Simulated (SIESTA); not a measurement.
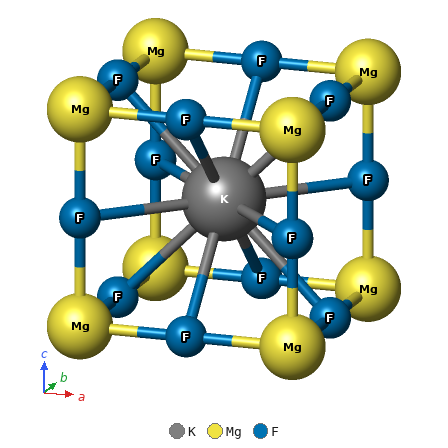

System: KMgF₃, space group Pm-3m (No. 221). The picture shows the conventional cell.

The given structure:
```cif
data_structure
_symmetry_space_group_name_H-M 'P 1'
_symmetry_Int_Tables_number 1
_cell_length_a 3.9859
_cell_length_b 3.9859
_cell_length_c 3.9859
_cell_angle_alpha 90.000
_cell_angle_beta 90.000
_cell_angle_gamma 90.000
_cell_volume 63.33
loop_
_atom_site_label
_atom_site_type_symbol
_atom_site_fract_x
_atom_site_fract_y
_atom_site_fract_z
_atom_site_occupancy
K1 K 0.50000 0.50000 0.50000 1
Mg1 Mg 0.00000 0.00000 0.00000 1
F1 F 0.00000 0.00000 0.50000 1
F2 F 0.00000 0.50000 0.00000 1
F3 F 0.50000 0.00000 0.00000 1
```

Computed with SIESTA 5.4.2: DFT in numerical atomic orbitals with pseudopotentials, no spin polarisation; energies at scaled volumes of the given cell, shape and fractions fixed, counted from the fit's minimum, third-order Birch-Murnaghan fit. Level: LDA.

k mesh 5×5×5; occupations Fermi–Dirac; smearing width 0.05 eV; potentials PseudoDojo 0.4 standard, converted to PSML, two zetas on semicore shells; program settings basis DZP, mesh cutoff 800 Ry.

Describe the result: the energy and pressure against volume. The volume takes the values 11.91, 12.16, 12.41, 12.67, 12.92, 13.17, 13.43 Å³/atom.

A third-order Birch–Murnaghan fit gives V0 = 12.09 Å³/atom, B0 = 90.3 GPa and B′ = 4.3. The energy is 0.82 meV/atom at volume 11.91 Å³/atom and 34.45 meV/atom at 13.43 Å³/atom; the lowest computed point is at volume 12.16 Å³/atom (0.11 meV/atom), and no other minimum shows. The pressure falls from 1.41 GPa at volume 11.91 Å³/atom to −7.53 GPa at 13.43 Å³/atom, and changes sign near 12.10 Å³/atom.

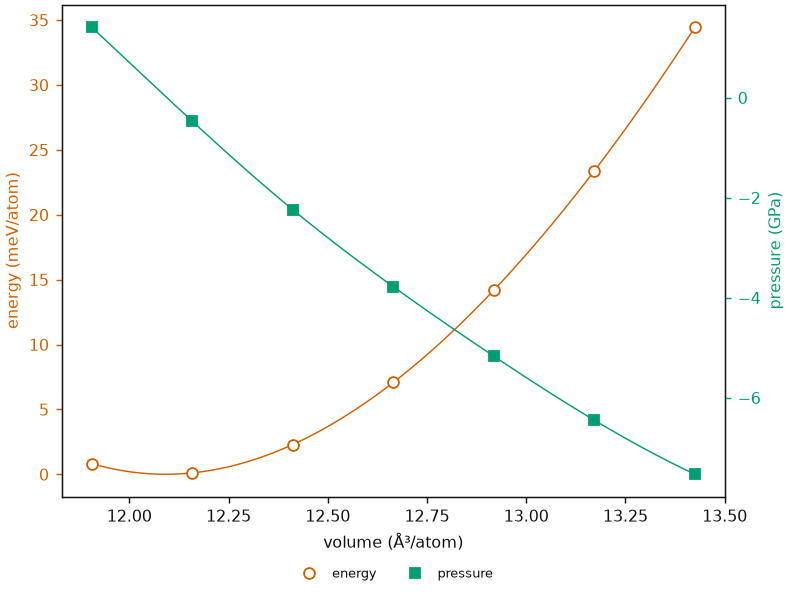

Limits of the calculation: mulliken charges mean little with such far-reaching orbitals.

Time and hardware: a run of the LDA equation of state behind this (5 atoms in its input) took 8 min (wall time) on one thread of Arm Neoverse V1. The host was shared with other jobs, which can slow a run.
